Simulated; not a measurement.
# Calculations on WN

**1. A change**

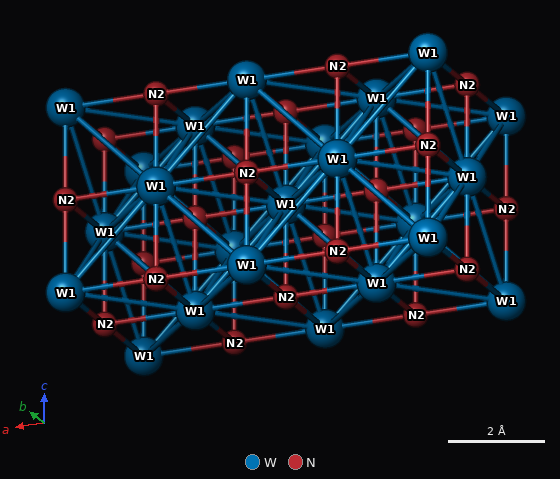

This is a symmetric starting cell of WN. A ball-and-stick model of the conventional cell (4 times the calculation's cell), repeated 2 × 1 × 1 with one cell outlined, seen from a free direction. Lengths and directions refer to the drawn axes.

Level of theory: DFT PBE, scalar-relativistic, plane waves, PAW. Set-up: plane-wave cutoff 420 eV; k-point mesh 18 × 18 × 18; occupations gaussian; smearing width 0.1 eV; no spin polarisation.

Change: All lengths are scaled by +2.7 % (volume +8.3 %), the atoms keeping their fractional coordinates. No relaxation follows. The starting cell wasn't computed here and needn't be at equilibrium, so the pressure needn't be due to the change alone.

The input:
```yaml
crystal:
  lattice:
    - [0.0, 2.12073435, 2.12073435]
    - [2.12073435, 0.0, 2.12073435]
    - [2.12073435, 2.12073435, 0.0]
  atoms:
    - { symbol: W, position: [0.0, 0.0, 0.0] }
    - { symbol: "N", position: [0.5, 0.5, 0.5] }
basis:
  ecutwfc: 420
kpoints:
  mp_grid: { grid: [18, 18, 18] }
hamiltonian:
  xc: pbe
scf:
  occupations: { method: gaussian, width: 0.1 }
output:
  forces: true
  stress: true
  eigenvalues: true
```

Command:
```bash
dft run input.yaml --threads 1 --pin off --max-ram 1331MiB --backend cpu --events-out ev --progress --plain --runs-dir out
```

Q: Predict the response.

A: The pressure is 32.6 GPa (not all of it need come from the change, since the unchanged cell can be under pressure at this level too). All forces vanish by symmetry. Some distances before and after: W–W 2.920 → 2.999 Å, N–W 2.065 → 2.121 Å. The space group stays Fm-3m (No. 225).

The changed structure in the same view:

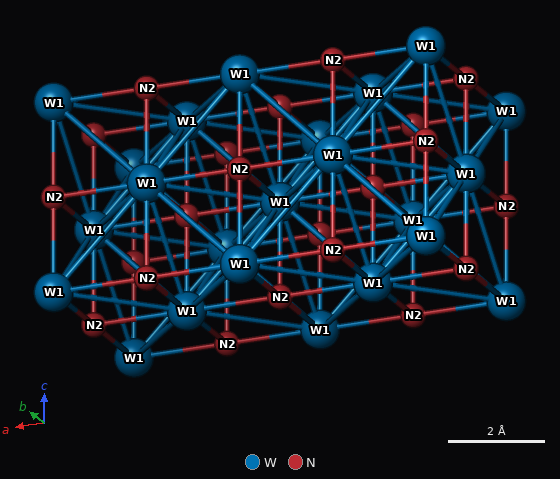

**2. A change**

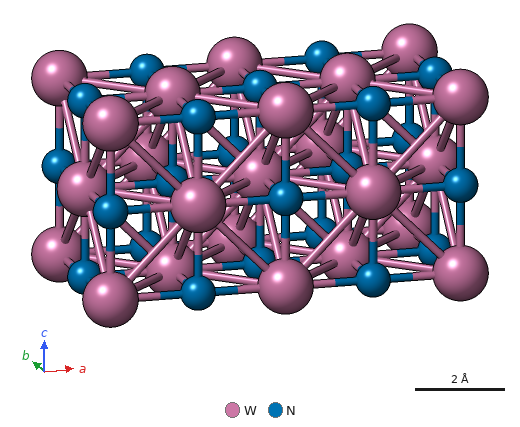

This is a symmetric starting cell of WN. A ball-and-stick model of the conventional cell (4 times the calculation's cell), repeated 2 × 1 × 1 with one cell outlined, seen slightly off an axis. Lengths and directions refer to the drawn axes.

Level of theory: DFT r2SCAN, scalar-relativistic, plane waves, PAW. (plane-wave cutoff 500 eV; k-point mesh 18 × 18 × 18; occupations gaussian; smearing width 0.1 eV; no spin polarisation)

The variant: All lengths are scaled by −1.4 % (volume −4.3 %), the atoms keeping their fractional coordinates. No relaxation follows. The starting cell wasn't computed here and needn't be at equilibrium, so the pressure needn't be due to the change alone.

Q: What is the effect?

A: Some distances before and after: W–W 2.920 → 2.878 Å, N–W 2.065 → 2.035 Å. The space group stays Fm-3m (No. 225). The pressure is 106.5 GPa (not all of it need come from the change, since the unchanged cell can be under pressure at this level too). All forces vanish by symmetry.

The changed structure in the same view:

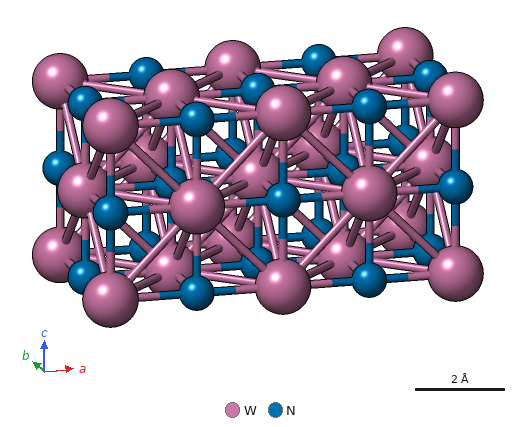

**3. Distortion**

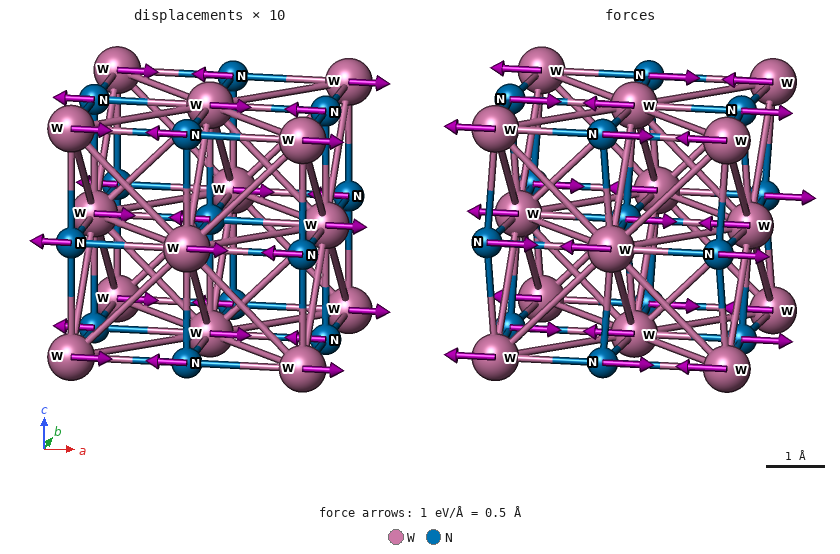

Left: a symmetric starting cell of WN, with purple arrows for the displacements applied to it. Right: the displaced structure with the computed forces. A ball-and-stick model of the conventional cell (4 times the calculation's cell), seen slightly off an axis. Lengths and directions refer to the drawn axes.

These are results of DFT PBE, scalar-relativistic, plane waves, PAW, not measurements. Set-up: plane-wave cutoff 420 eV; k-point mesh 16 × 16 × 16; occupations gaussian; smearing width 0.1 eV; no spin polarisation.

Q: Describe the distortion and the response.

A: Atoms are displaced by 0.08 Å: N 0.08 Å along −a, W 0.08 Å along +a. No relaxation follows. The starting cell wasn't computed here and needn't be at equilibrium, so the pressure needn't be due to the change alone. Some distances before and after: N–W 2.065 → 1.915 to 2.215 Å. The space group (tolerance 0.01 Å) goes from Fm-3m (No. 225) to I4mm (No. 107). The pressure is 85.5 GPa (not all of it need come from the change, since the unchanged cell can be under pressure at this level too). The principal stresses (compression positive) are 101.5 GPa along a and 77.5 GPa across it. The largest forces, 1.9 eV/Å, act on W and N; on the W atom it points along −a. The forces point straight back along the displacements (cosine −1.00).

Wall times with 2 atoms in the input: PBE single point (2 runs), 3.4 to 8.7 s each; r2SCAN single point, 10 s. They ran on one thread (processor not recorded). Each time covers all that its run computed. The program was a development build.
